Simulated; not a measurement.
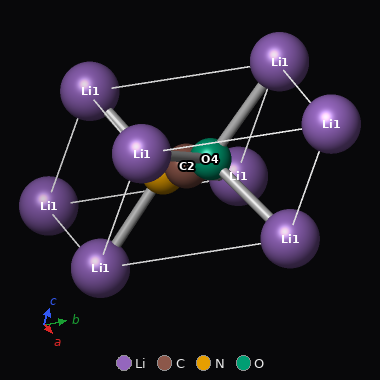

The system is LiCNO (R3m, No. 160; 4 atoms in the cell); the picture shows the reference structure. The energy is mapped over the lattice constants a and c of the conventional cell. First axis: lattice constant a (and b). Second axis: lattice constant c. Nothing is relaxed (fractional coordinates fixed). Grid: 7 × 7 points. Points are written as (first, second). Energies are in meV/atom, from the lowest grid point. These are results of DFT PBE, scalar-relativistic, plane waves, PAW, not measurements. Settings: cutoff 520 eV, k-mesh 9×9×9, gaussian smearing 0.05 eV, no spin polarisation.

Its coordinates:

```yaml
crystal:
  lattice:
    - [1.65696, 0.95665, 4.79222]
    - [-1.65696, 0.95665, 4.79222]
    - [0.00000, -1.91329, 4.79222]
  atoms:
    - { symbol: Li, position: [0.00885, 0.00885, 0.00885] }
    - { symbol: C, position: [0.49647, 0.49647, 0.49647] }
    - { symbol: N, position: [0.41341, 0.41341, 0.41341] }
    - { symbol: O, position: [0.58126, 0.58126, 0.58126] }
```

Range: lattice constant a (and b) from 3.215 to 3.413 Å; lattice constant c from 13.23 to 15.53 Å.

**What will the energy surface look like?**

The lowest grid point is at (3.314 Å, 14.38 Å). The highest grid point, (3.215 Å, 13.23 Å), lies 281 meV/atom above the lowest. The gap on the k-mesh is 4.8 eV at the lowest point and runs from 4.1 to 5.4 eV over the map.

```tsv
lattice constant c ↓, lattice constant a (and b) →	3.215	3.248	3.281	3.314	3.347	3.380	3.413
15.53	191	187	185	184	183	184	186
15.14	93	90	88	87	87	88	90
14.76	29	26	24	23	24	25	27
14.38	5	2	1	0	1	2	4
13.99	32	29	27	27	27	29	31
13.61	119	116	114	114	114	116	118
13.23	281	277	276	275	275	277	279
```

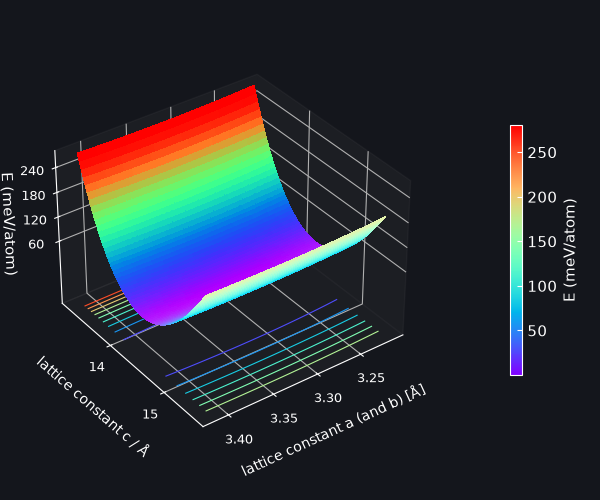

The picture shows a relief with its contours projected below. Between grid points the surface is interpolated.

The whole map (49 points run) took 6.2 min on 1 thread of Arm Neoverse V1, on a shared host.
